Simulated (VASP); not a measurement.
# Energy of InGaP₂ along an even scaling of the cell

System: InGaP₂ (R3m, 4 atoms in the cell).
Method: Kohn-Sham DFT of a periodic cell, PBE, VASP PAW PBE potentials, recommended, no spin polarisation (VASP 6.6.1).

The 7 runs differ only in the geometry, by an even scaling of the cell at fixed fractional positions. The structure derives from a Materials Project entry.

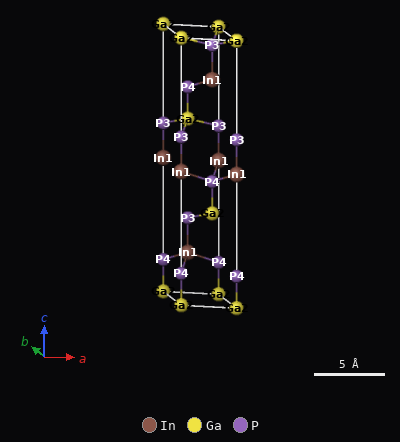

Figure 1. The structure of run 4 (ball-and-stick view of the cell 3 times as large as that of the calculation, set on its symmetry axes, seen slightly off an axis; atoms are numbered from 1 in the order of the input).

### INCAR of run 4
```
SYSTEM = InGaP2
PREC = Accurate ; ENCUT = 520
EDIFF = 1E-7 ; ISMEAR = -1
SIGMA = 0.05 ; LREAL = .FALSE.
LASPH = .TRUE. ; NELM = 60
ALGO = Normal ; ISIF = 2
LWAVE = .FALSE. ; LCHARG = .TRUE.
GGA = PE ; LELF = .TRUE.
LVHAR = .TRUE. ; NBANDS = 26
```

### KPOINTS of run 4
```
Automatic mesh
0
G
  8 8 8
  0 0 0
```

### POSCAR of run 4
```
InGaP2
1.0
    2.0273717651      1.1705036343      6.6343427726
   -2.0273717651      1.1705036343      6.6343427726
    0.0000000000     -2.3410072687      6.6343427726
In Ga P
1 1 2
Direct
    0.4997530000      0.4997530000      0.4997530000
    0.9997810000      0.9997810000      0.9997810000
    0.3700420000      0.3700420000      0.3700420000
    0.8804250000      0.8804250000      0.8804250000
```

Command:
```bash
cat potpaw_PBE.64/In_d/POTCAR potpaw_PBE.64/Ga_d/POTCAR potpaw_PBE.64/P/POTCAR > POTCAR
mpirun -np 1 vasp_std > vasp.out
```

Run 2 has the same physical settings and fractional positions; its lattice vectors (Å) are:
```
   1.999971    1.154684    6.544679
  -1.999971    1.154684    6.544679
   0.000000   -2.309368    6.544679
```

### Results, with one run withheld

| run | volume per atom (Å³) | free energy per atom, from the lowest run given (meV) | pressure (GPa) | gap on the mesh (eV) |
| --- | --- | --- | --- | --- |
| 1 | 22.198 | 20.62 | 4.81 | 0.88 |
| 2 | 22.671 | ? | ? | ? |
| 3 | 23.143 | 2.29 | 1.46 | 0.66 |
| 4 | 23.615 | 0.00 | 0.05 | 0.55 |
| 5 | 24.088 | 1.65 | −1.21 | 0.44 |
| 6 | 24.560 | 6.82 | −2.33 | 0.33 |
| 7 | 25.032 | 15.12 | −3.34 | 0.23 |

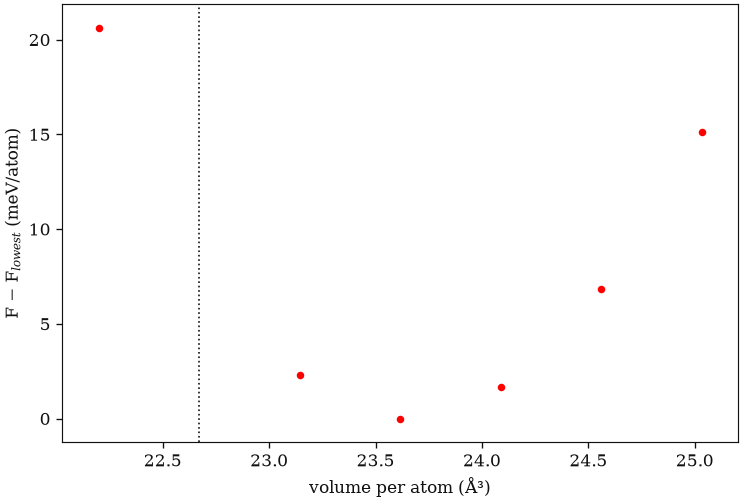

Figure 2. Free energy per atom of the runs given; the dotted line marks run 2.

What should run 2 give?

A cubic polynomial in V^(−2/3) (the Birch–Murnaghan form), fitted to the 6 runs given, misses them by under 0.01 meV per atom. With x = V^(−2/3) − 0.12106 Å⁻², it reads F = 0.073375 − 488.97 x + 7.4517e+05 x² + 1.943e+06 x³ (meV per atom). At run 2 it gives 8.98 meV per atom, and the run itself gives 8.99. The slope of the fit gives a pressure −dF/dV of 3.07 GPa there, and the run prints 3.04 GPa. The fit has its minimum at 23.645 Å³ per atom, where V d²F/dV² gives 66.3 GPa. Cell shape and fractional positions are held, so this is the stiffness under even scaling; the relaxed bulk modulus wasn't computed. The gap on the mesh goes, without turning, from 0.88 eV in run 1 to 0.23 eV in run 7; run 2 has 0.77 eV. These are gaps of this functional on this mesh, which can miss the band edges; they aren't the measured gap.

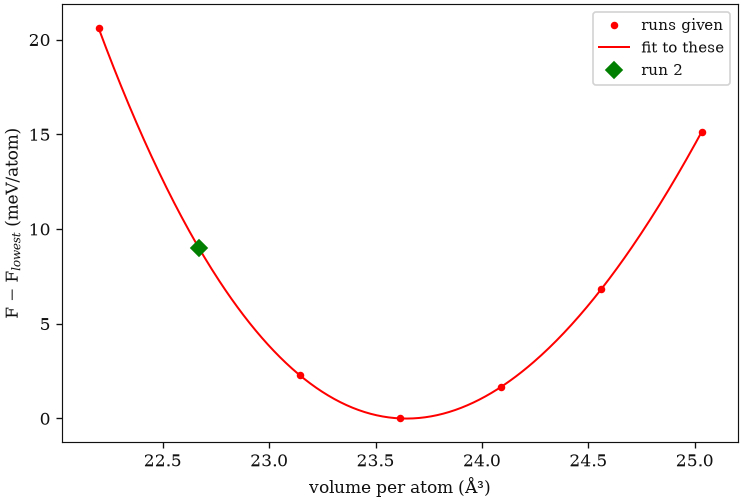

Figure 3. The fit and the withheld run.

### OSZICAR and lines of OUTCAR (run 2)
```
N       E                     dE             d eps       ncg     rms          rms(c)
DAV:   1     0.267097930509E+03    0.26710E+03   -0.17162E+04  3462   0.180E+03
DAV:   2     0.122344482051E+02   -0.25486E+03   -0.24580E+03  3580   0.409E+02
DAV:   3    -0.169458999447E+02   -0.29180E+02   -0.28754E+02  4212   0.132E+02
DAV:   4    -0.180245418017E+02   -0.10786E+01   -0.10754E+01  4162   0.260E+01
DAV:   5    -0.180637424648E+02   -0.39201E-01   -0.39180E-01  4912   0.476E+00    0.749E+00
DAV:   6    -0.173992151947E+02    0.66453E+00   -0.11515E+00  4792   0.148E+01    0.444E+00
DAV:   7    -0.173533178730E+02    0.45897E-01   -0.55412E-01  5252   0.424E+00    0.160E+00
DAV:   8    -0.173511342036E+02    0.21837E-02   -0.70837E-02  4578   0.299E+00    0.680E-01
DAV:   9    -0.173515615771E+02   -0.42737E-03   -0.66966E-03  4496   0.116E+00    0.223E-01
DAV:  10    -0.173519218514E+02   -0.36027E-03   -0.93705E-04  4428   0.212E-01    0.157E-01
DAV:  11    -0.173521241735E+02   -0.20232E-03   -0.38399E-04  3790   0.128E-01    0.782E-02
DAV:  12    -0.173521199600E+02    0.42135E-05   -0.33706E-05  4070   0.534E-02    0.287E-02
DAV:  13    -0.173521216230E+02   -0.16630E-05   -0.48996E-06  4116   0.131E-02    0.211E-02
DAV:  14    -0.173521228863E+02   -0.12633E-05   -0.14968E-06  3314   0.590E-03    0.123E-02
DAV:  15    -0.173521230732E+02   -0.18690E-06   -0.60677E-07  3820   0.608E-03    0.216E-03
DAV:  16    -0.173521230441E+02    0.29078E-07   -0.61172E-08  2214   0.179E-03
   1 F= -.17352123E+02 E0= -.17352121E+02  d E =-.335510E-05
[... from OUTCAR:]
  free energy    TOTEN  =       -17.35212304 eV
  energy without entropy =      -17.35211969  energy(sigma->0) =      -17.35212137
 E-fermi :   5.4816     XC(G=0):  -9.5454     alpha+bet :-11.0157
  free  energy   TOTEN  =       -17.3521230441 eV
  energy  without entropy=      -17.3521196890  energy(sigma->0) =      -17.35212137
```

Wall times with 4 atoms in the input: PBE equation of state (6 runs), 4.7 to 4.8 min each; PBE single point, 4.9 min. They ran on one MPI rank of AMD EPYC 9R45 (Zen 5). Each time covers all that its run computed. The hosts were shared, so the times are rough.
